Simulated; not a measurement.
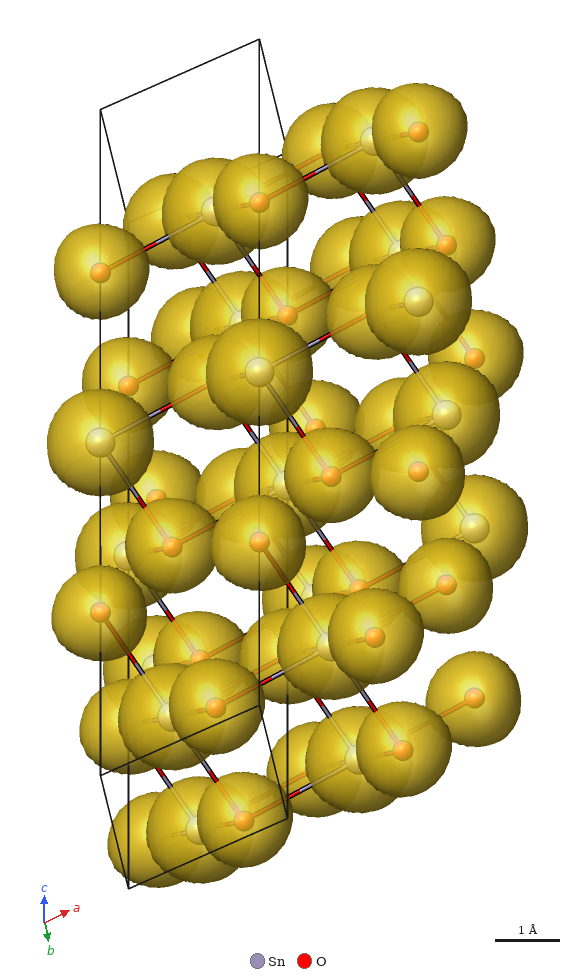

SnO2. Isosurface of the valence electron density at 1 e/Å³ (yellow), seen at an oblique angle. Sticks mark near contacts.

Space group R-3m; a cell that goes back to a database of computed crystals (as listed there, or changed since), not necessarily the ambient phase; computed pressure about 3 GPa in this cell.

These are results of DFT LDA, scalar-relativistic, plane waves, PAW, not measurements.

Core electrons are frozen (PAW), and the valence fields are smoothed inside the atomic spheres.

Input file:

```
crystal:
  lattice:
    - [1.5780415591, 0.911082719, 4.2163176994]
    - [-1.5780415591, 0.911082719, 4.2163176994]
    - [0.0, -1.8221654379, 4.2163176994]
  atoms:
    - { symbol: Sn, position: [0.5, 0.5, 0.5] }
    - { symbol: O, position: [0.2451905456, 0.2451905456, 0.2451905456] }
    - { symbol: O, position: [0.7548094544, 0.7548094544, 0.7548094544] }
basis:
  ecutwfc: 420
kpoints:
  mp_grid: { grid: [12, 12, 12] }
hamiltonian:
  xc: lda
scf:
  occupations: { method: gaussian, width: 0.05 }
output:
  forces: true
  stress: true
  eigenvalues: true
  write_density: true
  write_potential: true
  elf: true
  volumetric_format: npy
```

Launched as:

```sh
dft run input.yaml --threads 1 --pin off --max-ram 2560MiB --backend cpu --events-out ev --progress --plain --runs-dir out
```

Below, planes, directions and counts refer to the conventional cell (a = 3.16 Å, b = 3.16 Å, c = 12.65 Å, α = 90.00°, β = 90.00°, γ = 120.00°).

What does this surface tell about the bonding?

Answer. At this value the density breaks into separate islands; it holds about 70 % of the electrons treated as valence (semicore included). It bridges none of the near contacts. It is pinched off along the sampled Sn–O (2.08 Å) contacts. On the grid the lowest density along these lines, outside the cores, is 0.67 e/Å³ (Sn–O, 2.08 Å).

Does the calculation give a band gap?

Answer. It is gapped, with a Kohn–Sham gap of 1.9 eV on the k-point mesh (the band edges may lie off the mesh, which would make the gap smaller).

Timing: the LDA single point behind this (3 atoms in its input) took 7.1 s of wall time on one thread of Arm Neoverse V2, with a peak memory of 0.37 GiB. The host was shared with other jobs. The program was a development build.
